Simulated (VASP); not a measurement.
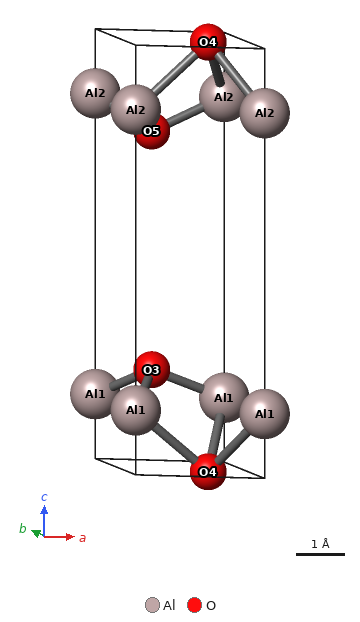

**Figure 1.** The structure as given in the input (ball-and-stick view of the cell of the calculation, seen slightly off an axis; atoms are numbered from 1 in the order of the input). Near neighbours in the crystal (not all of them lie inside the picture): Al has 6 O at 1.75 to 2.12 Å; O has 3 Al at 1.75 Å; O has 6 Al at 2.12 Å.

## Al2O3: one change and its effect

System: Al2O3 (P-6m2, 5 atoms in the cell).
Method of run 1: Kohn-Sham DFT of a periodic cell, PBEsol, VASP PAW PBE potentials, recommended, no spin polarisation (VASP 6.6.1).

The structure derives from a Materials Project entry. 

**INCAR, run 1**
```
SYSTEM = Al2O3
ALGO = Normal
EDIFF = 1E-6
ENCUT = 520
GGA = PS
ISIF = 2
ISMEAR = 0
LASPH = .True.
LCHARG = .False.
LREAL = .False.
LWAVE = .False.
NBANDS = 20
NELM = 60
PREC = Accurate
SIGMA = 0.05
```

**KPOINTS, run 1**
```
k-points
0
Gamma
  9 9 4
  0 0 0
```

**POSCAR, run 1**
```
Al2O3
1.0
    2.7977951999      0.0000000000      0.0000000000
   -1.3988976000      2.4229617176      0.0000000000
    0.0000000000      0.0000000000      9.1967031431
Al O
2 3
Direct
    0.0000000000      0.0000000000      0.1499923300
    0.0000000000      0.0000000000      0.8500076700
    0.3333333333      0.6666666667      0.2223169200
    0.6666666667      0.3333333333      0.0000000000
    0.3333333333      0.6666666667      0.7776830800
```

Launched with:
```bash
cat potpaw_PBE.64/Al/POTCAR potpaw_PBE.64/O/POTCAR > POTCAR
mpirun -np 1 vasp_std > vasp.out
```

Hardware: 1 thread of AMD EPYC (Zen 5), 450 GiB of memory available, shared host.

**OSZICAR and lines of OUTCAR (run 1)**
```
N       E                     dE             d eps       ncg     rms          rms(c)
DAV:   1     0.121389327173E+03    0.12139E+03   -0.12517E+04  1440   0.109E+03
DAV:   2    -0.337814137835E+02   -0.15517E+03   -0.15068E+03  1732   0.257E+02
DAV:   3    -0.422361730926E+02   -0.84548E+01   -0.84236E+01  1960   0.616E+01
DAV:   4    -0.423203862321E+02   -0.84213E-01   -0.84197E-01  1804   0.671E+00
DAV:   5    -0.423218561119E+02   -0.14699E-02   -0.14698E-02  1880   0.837E-01    0.125E+01
DAV:   6    -0.381202401266E+02    0.42016E+01   -0.12416E+01  1584   0.258E+01    0.470E+00
DAV:   7    -0.380600903434E+02    0.60150E-01   -0.55682E-01  1792   0.493E+00    0.252E+00
DAV:   8    -0.380101978686E+02    0.49892E-01   -0.61753E-02  1856   0.226E+00    0.808E-01
DAV:   9    -0.380008528278E+02    0.93450E-02   -0.19904E-02  1900   0.118E+00    0.208E-01
DAV:  10    -0.380021098157E+02   -0.12570E-02   -0.41162E-03  1664   0.419E-01    0.160E-01
DAV:  11    -0.380041627934E+02   -0.20530E-02   -0.40769E-03  1572   0.618E-01    0.923E-02
DAV:  12    -0.380043643891E+02   -0.20160E-03   -0.62360E-04  1596   0.180E-01    0.590E-02
DAV:  13    -0.380044053285E+02   -0.40939E-04   -0.28481E-04  1568   0.136E-01    0.206E-02
DAV:  14    -0.380043994088E+02    0.59197E-05   -0.28557E-05  1828   0.559E-02    0.551E-03
DAV:  15    -0.380043993625E+02    0.46312E-07   -0.55891E-06  1604   0.171E-02
   1 F= -.38004399E+02 E0= -.38004399E+02  d E =-.152839E-14
[... from OUTCAR:]
  free energy    TOTEN  =       -38.00439936 eV
  energy without entropy =      -38.00439936  energy(sigma->0) =      -38.00439936
 E-fermi :   1.5198     XC(G=0):  -8.8940     alpha+bet :-11.4778
  free  energy   TOTEN  =       -38.0043993625 eV
  energy  without entropy=      -38.0043993625  energy(sigma->0) =      -38.00439936
```

Run 2 used a changed input.

**The two runs side by side**

```csv
quantity,run 1,run 2
outcome,converged,converged
free energy per atom (eV),−7.6009,−7.5937
gap on the mesh (eV),5.55,5.54
pressure (GPa),10.41,12.42
volume per atom (Å³),12.47,12.28
largest force (eV/Å),0.832,1.060
SCF iterations,15,15
irreducible k-points,36,36
plane waves at Γ,1698,1668
```

Which change of the input explains these differences?

The change (lines with − go, lines with + come):
```diff
-    0.0000000000      0.0000000000      9.1967031431
+    0.0000000000      0.0000000000      9.0566518262
```

With the same functional and potentials, run 2 lies 7.2 meV per atom higher. The pressure goes from 10.41 to 12.42 GPa. The largest force goes from 0.832 to 1.060 eV/Å. The volume per atom goes from 12.47 to 12.28 Å³. The number of SCF iterations is the same. The plane waves at Γ go from 1698.0 to 1668.0.

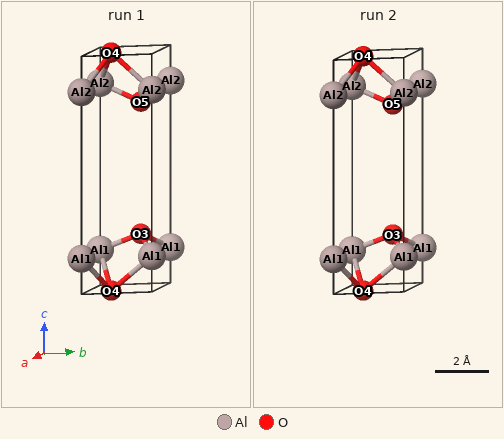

**Figure 2.** The two input geometries at one scale (ball-and-stick view of the cell of the calculation, seen slightly off an axis). The atoms keep their places relative to the cell (all moves are under 0.005 Å). The volume changes by −1.5 %, with a = b stay at 2.798 Å, c 9.197 → 9.057 Å (−1.5 %). Among the contacts that change: Al1–O4 2.124 → 2.111 Å.

**OSZICAR and lines of OUTCAR (run 2)**
```
N       E                     dE             d eps       ncg     rms          rms(c)
DAV:   1     0.120458299185E+03    0.12046E+03   -0.12524E+04  1440   0.109E+03
DAV:   2    -0.341545730067E+02   -0.15461E+03   -0.15048E+03  1744   0.257E+02
DAV:   3    -0.422592494936E+02   -0.81047E+01   -0.80775E+01  1956   0.609E+01
DAV:   4    -0.423405195503E+02   -0.81270E-01   -0.81246E-01  1792   0.662E+00
DAV:   5    -0.423419340321E+02   -0.14145E-02   -0.14145E-02  1852   0.831E-01    0.126E+01
DAV:   6    -0.380886726586E+02    0.42533E+01   -0.12498E+01  1580   0.260E+01    0.469E+00
DAV:   7    -0.380235001847E+02    0.65172E-01   -0.55414E-01  1788   0.500E+00    0.253E+00
DAV:   8    -0.379731341924E+02    0.50366E-01   -0.64968E-02  1868   0.231E+00    0.780E-01
DAV:   9    -0.379645792742E+02    0.85549E-02   -0.19813E-02  1916   0.118E+00    0.211E-01
DAV:  10    -0.379660456268E+02   -0.14664E-02   -0.42033E-03  1632   0.424E-01    0.161E-01
DAV:  11    -0.379681246331E+02   -0.20790E-02   -0.39628E-03  1584   0.611E-01    0.893E-02
DAV:  12    -0.379682915284E+02   -0.16690E-03   -0.59132E-04  1572   0.180E-01    0.543E-02
DAV:  13    -0.379683281176E+02   -0.36589E-04   -0.24331E-04  1584   0.124E-01    0.188E-02
DAV:  14    -0.379683229727E+02    0.51449E-05   -0.24326E-05  1844   0.512E-02    0.501E-03
DAV:  15    -0.379683232048E+02   -0.23207E-06   -0.44442E-06  1580   0.156E-02
   1 F= -.37968323E+02 E0= -.37968323E+02  d E =-.125502E-11
[... from OUTCAR:]
  free energy    TOTEN  =       -37.96832320 eV
  energy without entropy =      -37.96832320  energy(sigma->0) =      -37.96832320
 E-fermi :   1.6656     XC(G=0):  -8.9720     alpha+bet :-11.6553
  free  energy   TOTEN  =       -37.9683232048 eV
  energy  without entropy=      -37.9683232048  energy(sigma->0) =      -37.96832320
```

For run 2: The cell is under a pressure of 12.4 GPa at this level, so it is not at its volume of zero pressure.

Run times: of two timed runs behind this (PBEsol single point; inputs of 5 atoms), the shorter took 31 s of wall time and the longer 34 s, on one MPI rank of AMD EPYC 9R45 (Zen 5). The machines were shared with other jobs, which can slow a run.
